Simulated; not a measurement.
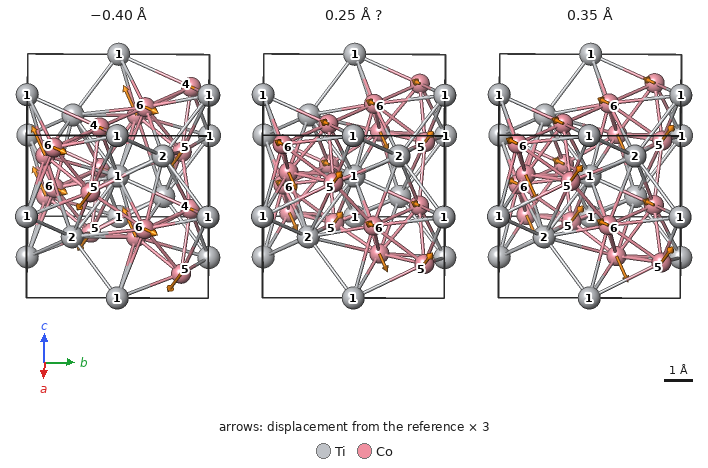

Energy scan for solid TiCo₂ (Fd-3m), in which a normal mode at the zone centre (one arbitrary combination within a set of 3 degenerate modes) is frozen in with the cell fixed, the amplitude being the largest displacement of an atom. Style: ball-and-stick. Shown: the conventional cell (4 times the calculation's cell), from a free direction. Orange arrows: displacements from the reference. Lengths and directions refer to the drawn axes.

These are results of DFT PBEsol, scalar-relativistic, plane waves, PAW, not measurements. (plane-wave cutoff 420 eV; k-point mesh 12 × 12 × 12; occupations gaussian; smearing width 0.15 eV; no spin polarisation). Energies (free energies at the smearing named) are counted from the relaxed crystal.

| largest displacement (Å) | E − E(ref) (meV/cell) |
| --- | --- |
| −0.40 | 373 |
| −0.20 | 26 |
| 0.00 | 0 |
| 0.05 | −1 |
| 0.10 | 0 |
| 0.15 | 7 |
| 0.25 | ? |
| 0.30 | 132 |
| 0.35 | 232 |

### Estimate the missing energy from the other rows, and compare with the calculation.

A straight line between the two neighbours gives 90 meV/cell. A cubic through the four nearest rows (0.10, 0.15, 0.30, 0.35) gives, with Lagrange weights, (−0.2000)(0) + (0.5000)(7) + (1.0000)(132) + (−0.3000)(232) = 66 meV/cell. The calculation gives 65 meV/cell, so the cubic is 1 meV/cell too high and the straight line 25 meV/cell too high, as the curve bends upwards here.

The whole profile:

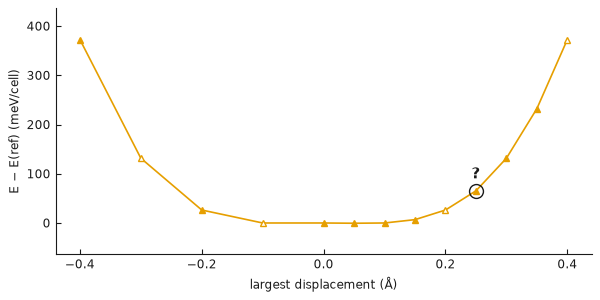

Limits of the set-up: an element that often carries a moment was run without spin polarisation.

Wall time of the runs, where recorded: PBEsol single point (9 runs, 6 atoms), 19 to 57 s each on 1 to 2 threads; PBEsol phonon run, 3.1 min on 2 threads. They ran on Arm Neoverse V1 or Arm Neoverse V2. Launch command of the longest: `dft run input.yaml --threads 2 --pin off --max-ram 5120MiB --backend cpu --events-out ev --progress --plain --runs-dir out`. Each time covers all that its run computed. The hosts were shared, so the times are rough. The program was a development build.
